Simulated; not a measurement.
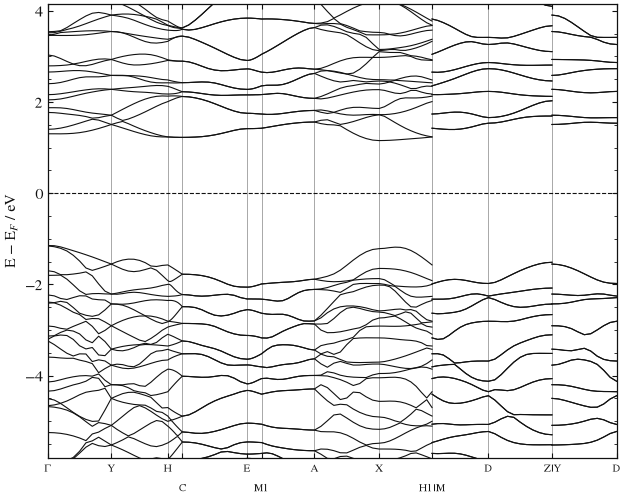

Band structure. Energies are counted from the Fermi level.

Calculation on TiO₂, space group P2_1/c, 12 atoms in the cell; a = 4.81 Å, b = 4.87 Å, c = 5.04 Å, α = 90.00°, β = 99.86°, γ = 90.00°.

Computed with an electronic-structure code: PBE, built-in PAW, no spin polarisation, no spin-orbit coupling, 6×6×6 k mesh, 420 eV cutoff.

### Read off the fundamental gap and say whether it is direct.

A semiconductor. The gap along this path is 2.30 eV, from the valence-band top at Γ to the conduction-band bottom at X; the smallest direct gap, between X and H1, is only slightly larger at 2.35 eV. At C the lowest conduction band lies only 0.07 eV higher. At X the top valence band lies only 0.07 eV lower.

### How many bands meet at the valence-band top?

The top valence level at Γ is a single band, not degenerate (spin aside). The next level lies only 0.01 eV lower.

LDA, GGA and most meta-GGA functionals understate gaps. The cell is at 4 GPa in this functional. The usual form of TiO2 is rutile or anatase. In reduced coordinates of the cell that was run, Y is (0, 0, 0.5), H is (−0.431, 0, 0.577), C is (−0.5, 0, 0.5), E is (−0.5, 0.5, 0.5), M1 is (−0.569, 0.5, 0.423), A is (−0.5, 0.5, 0), X is (−0.5, 0, 0), H1 is (−0.569, 0, 0.423), M is (−0.431, 0.5, 0.577), D is (0, 0.5, 0.5) and Z is (0, 0.5, 0).

Timing: the PBE band structure behind this (12 atoms in its input) took 40 s of wall time on 4 threads of Intel Xeon at 2.5 GHz (Skylake/Cascade Lake), with a peak memory of 1.1 GiB. Command: `dft run input.yaml --threads 4 --pin off --max-ram 11264MiB --backend cpu --events-out ev --progress --plain --runs-dir out`. The host was shared with other jobs. The program was a development build.
